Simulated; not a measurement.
## MnGaGe: an electron-density study

Space group P4/nmm; spin-polarised. Net moment 4.3 μB in the 6-atom cell of the calculation; other magnetic orders weren't tried. The cell comes from a database of computed structures, not from a measurement.

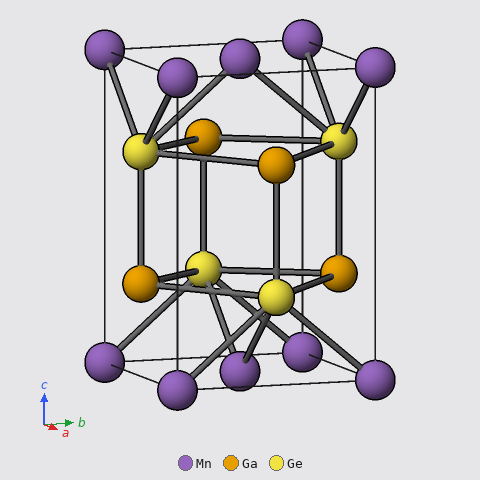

The conventional cell.

```yaml
crystal:
  lattice:
    - [3.94596, 0.00000, 0.00000]
    - [0.00000, 3.94596, 0.00000]
    - [0.00000, 0.00000, 5.91088]
  atoms:
    - { symbol: Mn, position: [0.00000, 0.00000, 0.00000] }
    - { symbol: Mn, position: [0.50000, 0.50000, 0.00000] }
    - { symbol: Ga, position: [0.00000, 0.50000, 0.70377] }
    - { symbol: Ga, position: [0.50000, 0.00000, 0.29623] }
    - { symbol: Ge, position: [0.00000, 0.50000, 0.28095] }
    - { symbol: Ge, position: [0.50000, 0.00000, 0.71905] }
```

Theory: DFT PBE, scalar-relativistic, plane waves, PAW.

Core electrons are frozen (PAW), so the maps are meaningful between the atoms, not at the nuclei.

Part 1: Bonding charge

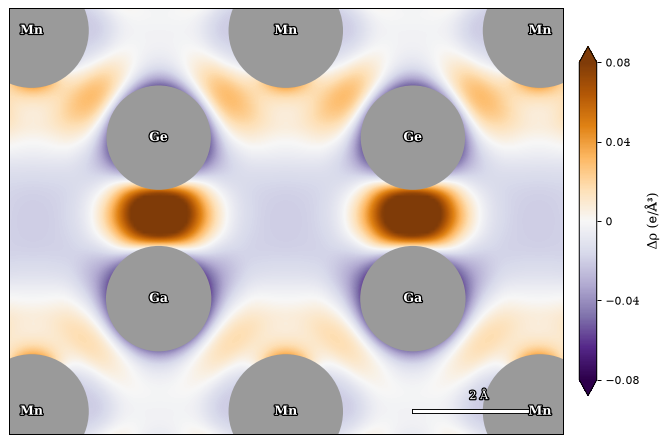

Density of the crystal less the sum of free-atom densities: a map on the (100) plane of the conventional cell, with grey discs over the atomic cores. Cores are masked to 0.9 Å (Mn), 0.8 Å (Ga) and 0.8 Å (Ge).

**Where does charge go when the atoms form this crystal?**

Ga–Ge (2.50 Å): Δρ is +0.12 e/Å³ at the midpoint, where it peaks: a build-up of bond charge.
- Ge–Mn (2.58 Å): Δρ is +0.03 e/Å³ at the midpoint.
- Ga–Mn (2.64 Å): Δρ is +0.014 e/Å³ at the midpoint.
- Mn–Mn (2.79 Å): Δρ is +0.03 e/Å³ at the midpoint (this contact isn't in the plane drawn).
- Over the whole cell, outside the masked cores, the largest gain, 0.13 e/Å³, lies 1.1 Å from a germanium nucleus and 1.4 Å from a gallium one, and the largest loss lies at the edge of the masked cores of Ga and Ge.
- In all about 0.17 e an atom is rearranged against the free atoms.
- Bader charges: Mn +0.21, Ga +0.19 and Ge −0.40 e. Among metals such charges hang on how the charge between the atoms is shared out.

Part 2: States by energy

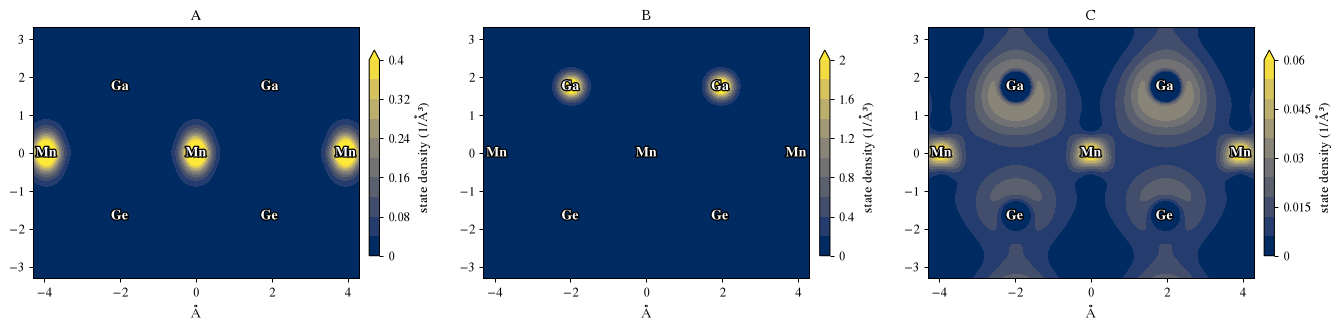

MnGaGe: densities of the states in three energy windows, on the (100) plane of the conventional cell.

**The windows, about the Fermi level, are −15.23 to −15.02 eV, −8.3 to −5.5 eV and −1.2 to 0.0 eV. Which panel shows which?**

Panel A: −1.2 to 0.0 eV, the filled states just under the Fermi level, mainly Mn 3d (70 %), Ge 4p (10 %) and Ga 4p (10 %).
Panel B: −15.23 to −15.02 eV, a separate group of bands (semicore or deep states), mainly Ga 3d (over 95 %).
Panel C: −8.3 to −5.5 eV, the lower third of the occupied valence band, mainly Ga 4s (35 %), Ge 4p (30 %) and Mn 3d (15 %).
The characters are Löwdin shares on a minimal set of atomic orbitals. At the bottom of an sp band the diffuse p orbitals of such a set take a share of s-like charge between the atoms, so the p share there is overstated.

Part 3: Moving an atom

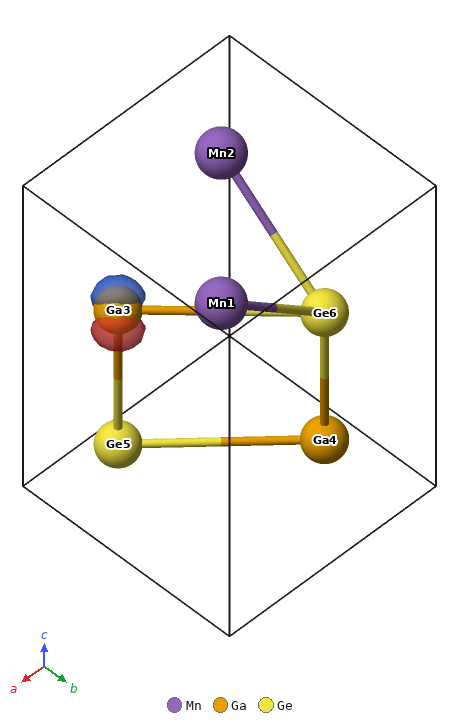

MnGaGe: one atom of the 6-atom cell (and its periodic copies) was moved a little. Density after less density before, blue at +3 and red at −3 e/Å³, seen along [111]; cell a = 3.95 Å, b = 3.95 Å, c = 5.91 Å, α = 90.00°, β = 90.00°, γ = 90.00°. The lobes lie largely inside the PAW sphere, where the density is a smoothed one.

**Find the displaced atom and its direction.**

Ga3 moved towards the blue lobe, upwards in the picture. In the run the shift was 0.10 Å roughly along [−1 −1 1] in the axes of the cell drawn.

**How much does the computed force on the atom change?**

The force on it changes by 0.66 eV/Å along the move, against it: a stiffness of about 6.6 eV/Å² for this sublattice shift.

Part 4: Change of volume

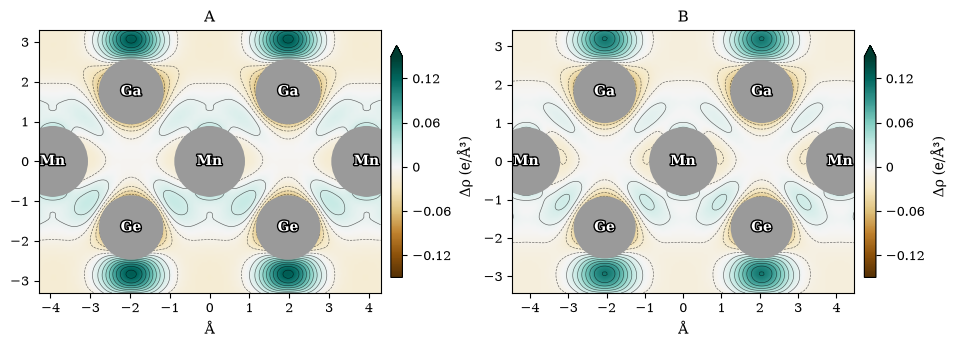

MnGaGe: deformation density on the (010) plane of the conventional cell at two volumes, with the same fractional coordinates and one colour scale. Grey discs cover the cores.

**How do the two volumes compare, and how does the bonding charge respond?**

B is the larger cell: B has 112 % of the volume of A.
- From A to B, Ga–Ge goes from 2.50 to 2.60 Å, and Δρ at its midpoint from +0.12 to +0.11 e/Å³.
- From A to B, Ge–Mn goes from 2.58 to 2.68 Å, and Δρ at its midpoint from +0.03 to +0.02 e/Å³.
- From A to B, Ga–Mn goes from 2.64 to 2.74 Å, and Δρ at its midpoint from +0.014 to +0.010 e/Å³.
- The pressure is −0.7 GPa in A and −9.0 GPa in B.
- The rearranged charge is 0.17 e an atom in A and 0.16 e in B.
- The net moment is 4.25 μB a cell in A and 4.80 μB in B.

Part 5: Putting it together

The two pressures give a mean stiffness −ΔP/Δln V of about 74 GPa over this range, with the atoms held at their fractional positions.

Run times: 120 s (base cell), 38 s (state densities), 7.2 min (moved atom) and 2 min (scaled cell), on 2 threads of Arm Neoverse N1, on a shared host.
